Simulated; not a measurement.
Input

```
crystal:
  lattice:
    - [1.765105025, -6.759281535, 0.0]
    - [1.765105025, 6.759281535, 0.0]
    - [0.0, 0.0, 3.56517397]
  atoms:
    - { symbol: Ti, position: [0.10311808, 0.89688192, 0.25] }
    - { symbol: Ti, position: [0.89688192, 0.10311808, 0.75] }
    - { symbol: Si, position: [0.75031482, 0.24968518, 0.25] }
    - { symbol: Si, position: [0.24968518, 0.75031482, 0.75] }
    - { symbol: Si, position: [0.44174855, 0.55825145, 0.25] }
    - { symbol: Si, position: [0.55825145, 0.44174855, 0.75] }
hamiltonian:
  xc: pbe
  pseudopotentials: { kind: paw, level: accurate }
kpoints:
  mp_grid: { grid: [8, 8, 8] }
scf:
  occupations: { method: fermi_dirac, width: 0.05 }
output:
  forces: true
  stress: true
  eigenvalues: true
  write_density: true
  write_potential: true
  elf: true
  volumetric_format: npy
```

Launched as:

```sh
dft run input.yaml --threads 2 --pin off --max-ram 5632MiB --backend cpu --events-out ev --progress --plain --runs-dir out
```

Below, planes, directions and counts refer to the conventional cell (a = 3.53 Å, b = 13.52 Å, c = 3.57 Å, α = 90.00°, β = 90.00°, γ = 90.00°).

Space group Cmcm; a structure from a database of computed crystals, not necessarily the ambient phase.

Level of theory: Kohn-Sham DFT of a periodic cell, PBE, built-in PAW earlier set.

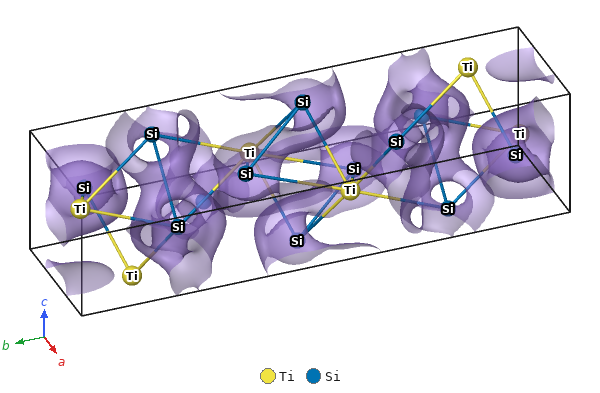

TiSi2. Isosurface of the electron localisation function at 0.65 (purple), seen at an oblique angle. Core shells and regions of very low density are left out. Sticks mark near contacts.

In a PAW calculation such maps are meaningful between the atoms, not at the nuclei.

Question: Where are the electrons localised?

Answer: The ELF exceeds this value in channels that run through the cell in one direction and sheets that run through the cell in two directions, counted in one cell of 12 atoms. Regions shared between cells count once. Along the contacts the grid gives the following. Si–Si (2.38 Å): the ELF peaks at about 0.75 between the atoms. Ti–Si (2.58 Å): the ELF peaks at about 0.75 in the valence shell of Si, 0.9 Å from its nucleus, and is about 0.40 at the midpoint.

Question: Does the calculation give a band gap?

Answer: It has no gap at the Fermi level in this calculation.

Time and hardware: the PBE single point behind this (6 atoms in its input) took 40 s of wall time on 2 threads of Arm Neoverse V1, with a peak memory of 0.95 GiB. The host was shared, and the program was a development build.
